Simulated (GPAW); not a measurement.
# HgTe (Fm-3m) in GPAW: a series of runs

Aim: see how the results for HgTe move with the level of theory and the settings. Levels: RPBE, PBE. Tasks: single point.

Program: GPAW 26.7.0. These are calculated values, not measurements. Logs are shortened: lines on timing, memory, paths and dates and some standing lists are left out, and cuts for length are marked. The log counts tension as positive stress, the text compression.

**1. The crystal as given**

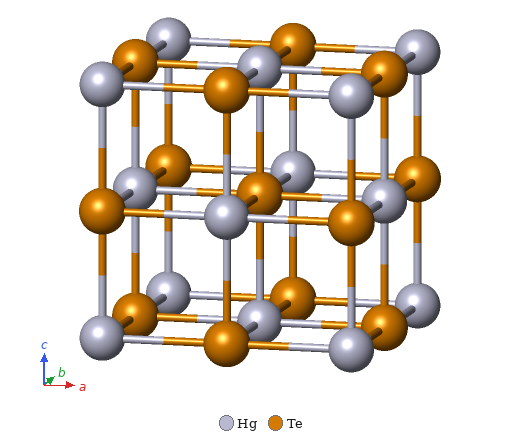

The structure, seen slightly off an axis (mercury light grey, tellurium orange).

Measurements of this composition are mostly on another form, of space group No. 216.

**2. Single point, RPBE**

The input, run.py:

```python
from ase import Atoms
from ase.dft.bandgap import bandgap
from ase.io import write
from ase.units import GPa
from gpaw import GPAW, PW, setup_paths

setup_paths.insert(0, '.')

atoms = Atoms(['Hg', 'Te'],
              cell=[[0.0, 3.18, 3.18],
                    [3.18, 0.0, 3.18],
                    [3.18, 3.18, 0.0]],
              scaled_positions=[[0.0, 0.0, 0.0],
                                [0.5, 0.5, 0.5]],
              pbc=True)

calc = GPAW(mode=PW(450),
            xc='RPBE',
            kpts={'size': (6, 6, 6), 'gamma': True},
            occupations={'name': 'fermi-dirac', 'width': 0.05},
            nbands=18,
            maxiter=120,
            txt='gpaw.txt')
atoms.calc = calc
energy = atoms.get_potential_energy()
forces = atoms.get_forces()
stress = atoms.get_stress()
calc.write('gs.gpw')
write('result.traj', atoms)
print(f'Energy: {energy:.6f} eV')
print('Forces (eV/A):')
print(forces.round(4))
print('Stress (GPa):', (stress / GPa).round(3))
print('Fermi level:', round(calc.get_fermi_level(), 4), 'eV')
print(f'Gap: {bandgap(calc)[0]:.4f} eV, direct: {bandgap(calc, direct=True)[0]:.4f} eV')
```

Potentials or basis: PAW data sets generated in the run's folder for this functional, pw.

On the command line:

```bash
gpaw-setup -f RPBE Hg Te
OMP_NUM_THREADS=1 python run.py
```

gpaw.txt:

```text
__  _  _
 | _ |_)|_||  |
 |__||  | ||/\| - 26.7.0

Input parameters:
  mode=PW(ecut=450.00000000000006),
  kpts=MonkhorstPack(size=(6, 6, 6), gamma=True),
  maxiter=120,
  nbands=18,
  occupations=Occupations(name='fermi-dirac', width=0.05),
  xc=XC(name='RPBE')

Diagonalizing LCAO Hamiltonian
Converting LCAO to pw mode

                 Te

       Hg

Atoms  # Å, Bohr magnetons
|   | symbol |        x |        y |        z |    initial magnetic moments |
|---|--------|----------|----------|----------|-----------------------------|
| 0 |     Hg | 0.000000 | 0.000000 | 0.000000 | ( 0.0000,  0.0000,  0.0000) |
| 1 |     Te | 3.180000 | 3.180000 | 3.180000 | ( 0.0000,  0.0000,  0.0000) |

Unit cell  # Å
| periodic |        x |        y |        z |  lengths |    angles |
|----------|----------|----------|----------|----------|-----------|
|      yes | 0.000000 | 3.180000 | 3.180000 | 4.497199 | 60.000000 |
|      yes | 3.180000 | 0.000000 | 3.180000 | 4.497199 | 60.000000 |
|      yes | 3.180000 | 3.180000 | 0.000000 | 4.497199 | 60.000000 |

Number of symmetries: 48
Symmetry operations  # r_c * U_cc + t_c -> r_c
|    | kind |            matrix            |
|----|------|------------------------------|
|  0 |  σ   |  1, 0, 0,  1, 0,-1,  1,-1, 0 |
|  1 |  C2  |  1, 0, 0,  1,-1, 0,  1, 0,-1 |
|  2 |  E   |  1, 0, 0,  0, 1, 0,  0, 0, 1 |
|  3 |  σ   |  1, 0, 0,  0, 0, 1,  0, 1, 0 |
|  4 |  C4  |  1, 0,-1,  1, 0, 0,  1,-1, 0 |
|  5 |  S6  |  1, 0,-1,  1,-1, 0,  1, 0, 0 |
|  6 |  σ   |  1, 0,-1,  0, 1,-1,  0, 0,-1 |
|  7 |  C3  |  1, 0,-1,  0, 0,-1,  0, 1,-1 |
|  8 |  S6  |  1,-1, 0,  1, 0, 0,  1, 0,-1 |
|  9 |  C4  |  1,-1, 0,  1, 0,-1,  1, 0, 0 |
| 10 |  C3  |  1,-1, 0,  0,-1, 1,  0,-1, 0 |
| 11 |  σ   |  1,-1, 0,  0,-1, 0,  0,-1, 1 |
| 12 |  σ   |  0, 1, 0,  1, 0, 0,  0, 0, 1 |
| 13 |  C4  |  0, 1, 0,  0, 1,-1, -1, 1, 0 |
| 14 |  C3  |  0, 1, 0,  0, 0, 1,  1, 0, 0 |
| 15 |  S6  |  0, 1, 0, -1, 1, 0,  0, 1,-1 |
| 16 |  C2  |  0, 1,-1,  1, 0,-1,  0, 0,-1 |
| 17 |  σ   |  0, 1,-1,  0, 1, 0, -1, 1, 0 |
| 18 |  S4  |  0, 1,-1,  0, 0,-1,  1, 0,-1 |
| 19 |  C4  |  0, 1,-1, -1, 1, 0,  0, 1, 0 |
| 20 |  C3  |  0, 0, 1,  1, 0, 0,  0, 1, 0 |
| 21 |  σ   |  0, 0, 1,  0, 1, 0,  1, 0, 0 |
| 22 |  S6  |  0, 0, 1,  0,-1, 1, -1, 0, 1 |
| 23 |  C4  |  0, 0, 1, -1, 0, 1,  0,-1, 1 |
| 24 |  S4  |  0, 0,-1,  1, 0,-1,  0, 1,-1 |
| 25 |  C3  |  0, 0,-1,  0, 1,-1,  1, 0,-1 |
| 26 |  C2  |  0, 0,-1,  0,-1, 0, -1, 0, 0 |
| 27 |  S6  |  0, 0,-1, -1, 0, 0,  0,-1, 0 |
| 28 |  S4  |  0,-1, 1,  1,-1, 0,  0,-1, 0 |
| 29 |  C4  |  0,-1, 1,  0, 0, 1, -1, 0, 1 |
| 30 |  C2  |  0,-1, 1,  0,-1, 0,  1,-1, 0 |
| 31 |  σ   |  0,-1, 1, -1, 0, 1,  0, 0, 1 |
| 32 |  C3  |  0,-1, 0,  1,-1, 0,  0,-1, 1 |
| 33 |  S6  |  0,-1, 0,  0, 0,-1, -1, 0, 0 |
| 34 |  S4  |  0,-1, 0,  0,-1, 1,  1,-1, 0 |
| 35 |  C2  |  0,-1, 0, -1, 0, 0,  0, 0,-1 |
| 36 |  C2  | -1, 1, 0,  0, 1, 0,  0, 1,-1 |
| 37 |  S6  | -1, 1, 0,  0, 1,-1,  0, 1, 0 |
| 38 |  S4  | -1, 1, 0, -1, 0, 1, -1, 0, 0 |
| 39 |  C3  | -1, 1, 0, -1, 0, 0, -1, 0, 1 |
| 40 |  S6  | -1, 0, 1,  0, 0, 1,  0,-1, 1 |
| 41 |  C2  | -1, 0, 1,  0,-1, 1,  0, 0, 1 |
| 42 |  C3  | -1, 0, 1, -1, 1, 0, -1, 0, 0 |
| 43 |  S4  | -1, 0, 1, -1, 0, 0, -1, 1, 0 |
| 44 |  C2  | -1, 0, 0,  0, 0,-1,  0,-1, 0 |
| 45 |  i   | -1, 0, 0,  0,-1, 0,  0, 0,-1 |
| 46 |  σ   | -1, 0, 0, -1, 1, 0, -1, 0, 1 |
| 47 |  C2  | -1, 0, 0, -1, 0, 1, -1, 1, 0 |

BZ-sampling:
  Number of BZ points: 216
  Number of IBZ points: 16

  Monkhorst-Pack size: [6, 6, 6]
  Monkhorst-Pack shift: [0.08333333333333333, 0.08333333333333333, 0.08333333333333333]

K-points  # in reciprocal-cell coordinates
|     |                                coordinates |     weight |
|-----|--------------------------------------------|------------|
|   0 | (  0.00000000,   0.00000000,   0.00000000) | 0.00462963 |
|   1 | (  0.16666667,   0.16666667,   0.00000000) | 0.02777778 |
|   2 | (  0.16666667,   0.16666667,   0.16666667) | 0.03703704 |
|   3 | (  0.33333333,   0.16666667,   0.16666667) | 0.05555556 |
|   4 | (  0.33333333,   0.33333333,  -0.33333333) | 0.05555556 |
|   5 | (  0.33333333,   0.33333333,   0.00000000) | 0.02777778 |
|   6 | (  0.33333333,   0.33333333,   0.16666667) | 0.11111111 |
|   7 | (  0.33333333,   0.33333333,   0.33333333) | 0.03703704 |
|   8 | (  0.50000000,   0.33333333,  -0.33333333) | 0.11111111 |
|   9 | (  0.50000000,   0.33333333,  -0.16666667) | 0.05555556 |
| ... |                                            |            |
|  15 | (  0.50000000,   0.50000000,   0.50000000) | 0.01851852 |

Plane wave coefficients: 1411
Cutoff: 450.00000000000006 eV

Spin-components: 1 (collinear spins)
Bands:           18
Projectors:      11
Spin-degeneracy: 2
Datatype:        complex128

Parallelization:
  kpt:    1
  domain: 1
  band:   1

Density:
  Valence electrons: 24.0
  Components: 1
  Grid points: [24 24 24]
  Charge: 0.0  # |e|

Potential:
  Grid points: [24 24 24]

species:
  Hg:
    name:    Mercury
    Z:       80.0
    valence: 18
    core:    62
    charge:  0.0  # [|e|]
    compensation charges:
      type: gauss
      rc: 0.41  # [Å]
      lmax: 2
    cutoffs:
      filter: 2.17  # [Å]
      core: 2.06  # [Å]
    projectors
    | kind |    occ | energy [eV] | rcut [Å] |
    |------|--------|-------------|----------|
    |   6s |  2.000 |      -6.675 |    1.307 |
    |   5p |  6.000 |     -66.504 |    1.291 |
    |   6p |  0.000 |      -1.053 |    1.291 |
    |   5d | 10.000 |      -9.841 |    1.302 |
    |    s |        |      20.536 |    1.307 |
    |    d |        |      17.370 |    1.302 |

    Using partial waves for Hg as LCAO basis

  Te:
    name:    Tellurium
    Z:       52.0
    valence: 6
    core:    46
    charge:  0.0  # [|e|]
    compensation charges:
      type: gauss
      rc: 0.36  # [Å]
      lmax: 2
    cutoffs:
      filter: 2.09  # [Å]
      core: 3.17  # [Å]
    projectors
    | kind |    occ | energy [eV] | rcut [Å] |
    |------|--------|-------------|----------|
    |   5s |  2.000 |     -15.026 |    1.180 |
    |   5p |  4.000 |      -5.917 |    1.196 |
    |    s |        |      12.185 |    1.180 |
    |    p |        |      21.294 |    1.196 |
    |    d |        |       0.000 |    1.238 |

    Using partial waves for Te as LCAO basis

Reference energy: -717970.642313  # eV

eigensolver:
  PPCG
  Converge bands: occupied
  niter=2

density mixing:
  MSR1-Mixer
  Pratt-step length: 0.05
  Maximum mixing coefficient: 0.75
  Old densities: 10
  SVD Regularization: 0.005
  Good broyden scale: 1.0
  Trust region scale: 1.0
  Backstep threshold: 4.0
  History deletion threshold: 6.0
  Fourier metric: weight=20.0, sigma=0.015

occupation numbers:
  Fermi-Dirac:
    width: 0.0500  # eV

poisson solver:
  ecut: 3600.0000000000005  # eV

xc functional:
  name: RPBE with 2 nearest neighbor stencil

convergence criteria:
- Maximum [total energy] change in last 3 cyles: 0.0005 eV / valence electron
- Maximum integral of absolute [dens]ity change: 0.0001 electrons / valence electron
- Maximum integral of absolute [eigenst]ate change: 4e-08 eV^2 / valence electron
maximum number of iterations: 120

SCF iterations
|iter     | |      energy | eigst |  dens |
|---------|-|-------------|-------|-------|
|iter:   1| |   -3.456976 | -0.26 |       |
|iter:   2| |   -3.423309 | -2.23 | -1.47 |
|iter:   3| |   -3.357432 | -2.17 | -1.51 |
|iter:   4| |   -3.375078 | -2.87 | -1.94 |
|iter:   5| |   -3.381545 | -2.99 | -2.32 |
|iter:   6| |   -3.381849c| -4.38 | -3.36 |
|iter:   7| |   -3.381917c| -4.77 | -3.78 |
|iter:   8| |   -3.381918c| -6.57 | -4.33c|
|iter:   9| |   -3.381918c| -6.83 | -4.88c|
|iter:  10| |   -3.381918c| -7.72c| -5.82c|

Converged in 10 steps
Energy contributions relative to reference atoms: (reference = -717970.642313)

Energy contributions:
  Kinetic:          18.074007
  Coulomb:         -14.925422
  Zero:             -1.971472
  External:          0.000000
  Xc:               -4.551714
  Entropy:          -0.014635
  Spinorbit:         0.000000
  ----------------------------
  Free energy:      -3.389236
  Extrapolated:     -3.381918

dipole moment: (-21.906828, -21.906828, -21.906828)  # |e|*Ang

Fermi level: 4.692
Eigenvalues  # (at kpt = [0.000, 0.000, 0.000])
| band index |      eig [eV] | occ [0-2] |
|------------|---------------|-----------|
|          0 |       -58.232 |     2.000 |
|        ... |               |           |
|          5 |        -1.747 |     2.000 |
|          6 |        -1.699 |     2.000 |
|          7 |        -1.699 |     2.000 |
|          8 |        -1.699 |     2.000 |
|          9 |         3.507 |     2.000 |
|         10 |         4.118 |     2.000 |
|         11 |         4.118 |     2.000 |
|         12 |         4.118 |     2.000 |
|         13 |        12.227 |     0.000 |
|         14 |        12.227 |     0.000 |
|         15 |        12.227 |     0.000 |
|         16 |        12.324 |     0.000 |
|         17 |        12.324 |     0.000 |

No gap
No difference between direct/indirect transitions

Forces  # eV/Ang
|        x |        y |        z |
|----------|----------|----------|
| -0.00000 | -0.00000 | -0.00000 |  # Hg   0
| -0.00000 |  0.00000 |  0.00000 |  # Te   1

Stress tensor  # eV/Ang^3
|         x |         y |         z |
|-----------|-----------|-----------|
|  0.015189 | -0.000000 | -0.000000 |
| -0.000000 |  0.015189 |  0.000000 |
| -0.000000 |  0.000000 |  0.015189 |

# Writing to gs.gpw (mode='')
```

Wall time 18 s (1 thread of Arm Neoverse V1, shared host); peak memory 0.15 GiB.

What came out:

```
Free energy            : -3.3892 eV
Pressure               : -2.4 GPa
Band gap on the k mesh : none (metal or under the smearing width)
```

Caveat: the cutoff is short for stress and forces, so pressures can be off by a GPa or more. Spin-orbit coupling is left out, which matters for the levels of Hg, Te.

**3. Single point, PBE**

The input, run.py:

```python
from ase.dft.bandgap import bandgap
from ase.io import read, write
from ase.units import GPa
from gpaw import GPAW, PW

atoms = read('HgTe.xyz')

calc = GPAW(mode=PW(500),
            xc='PBE',
            kpts={'size': (6, 6, 6), 'gamma': True},
            occupations={'name': 'fermi-dirac', 'width': 0.05},
            nbands=18,
            maxiter=120,
            txt='gpaw.txt')
atoms.calc = calc
energy = atoms.get_potential_energy()
forces = atoms.get_forces()
stress = atoms.get_stress()
calc.write('gs.gpw')
write('result.traj', atoms)
print(f'Energy: {energy:.6f} eV')
print('Forces (eV/A):')
print(forces.round(4))
print('Stress (GPa):', (stress / GPa).round(3))
print('Fermi level:', round(calc.get_fermi_level(), 4), 'eV')
print(f'Gap: {bandgap(calc)[0]:.4f} eV, direct: {bandgap(calc, direct=True)[0]:.4f} eV')
```

The input, HgTe.xyz:

```xyz
2
Lattice="0.0000000000 3.1800000000 3.1800000000 3.1800000000 0.0000000000 3.1800000000 3.1800000000 3.1800000000 0.0000000000" Properties=species:S:1:pos:R:3 pbc="T T T"
Hg     0.0000000000      0.0000000000      0.0000000000
Te     3.1800000000      3.1800000000      3.1800000000
```

Potentials or basis: GPAW PAW data sets (gpaw-data 1.2.1), pw.

On the command line:

```bash
OMP_NUM_THREADS=1 python run.py
```

It took 11 s on 1 thread of Arm Neoverse V1, shared host; peak memory 0.15 GiB.

Results (log left out):

```yaml
Free_energy: -4.1531 eV
Pressure: -3.9 GPa
Band_gap_on_the_k_mesh: none (metal or under the smearing width)
```

Levels at points of the mesh, in eV from the Fermi level:
```csv
k point,band 8,band 9,band 10,band 11,band 12,band 13,band 14
"(0.00, 0.00, 0.00)",-6.37,-6.37,-1.27,-0.58,-0.58,-0.58,7.47
"(0.50, 0.50, 0.00)",-6.20,-5.82,-3.50,-2.42,-1.84,-1.84,5.03
"(0.50, 0.50, 0.50)",-6.25,-6.25,-4.95,0.13,0.13,2.76,3.17
```

Caveat: the cutoff is short for stress and forces, so pressures can be off by a GPa or more.
